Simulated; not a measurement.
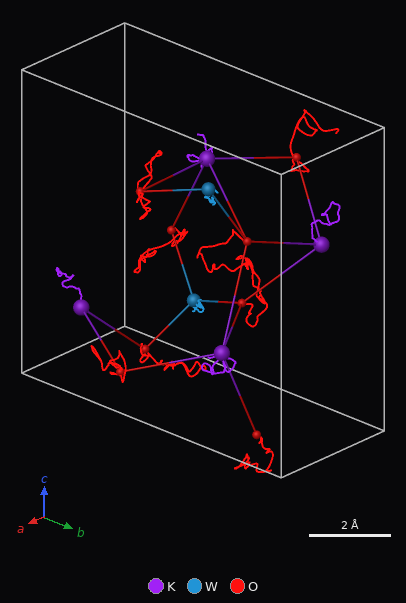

A Born-Oppenheimer molecular dynamics run of a 14-atom cell of K2WO4, 400 fs long. It starts from the last geometry of an earlier run, with fresh velocities. Lines trace each atom's path, in the colour of its element; spheres stand at the starting positions. Seen slightly off an axis in the reduced simulation cell.

These are results of DFT PBE, scalar-relativistic, plane waves, PAW, not measurements. Set-up: plane-wave cutoff 420 eV; k-point mesh 2 × 2 × 1; Fermi-Dirac smearing 0.05 eV; Langevin thermostat (NVT); set temperature 1950 K; time step 1 fs; friction 0.02 per fs.

Question: Describe the motion.

Answer: Root-mean-square distances from the starting positions over the second half, with the common drift of all atoms taken out: O 1.01 Å, K 0.92 Å, W 0.27 Å. Against the typical shortest distance between atoms in the first frame, about 1.9 Å, the K and O atoms make wide excursions, while the W atoms stay at their sites; the run is too short to say whether this is diffusion. 1 of the 14 free atoms end more than three quarters of that spacing from the start. The mean temperature in the second half is 1815 K (standard deviation 369 K). The potential energy in the second half lies on average 8.6 meV per atom below the first frame.

The run took 21 min on 1 thread of Arm Neoverse V2 (shared host), peak memory 0.65 GiB.
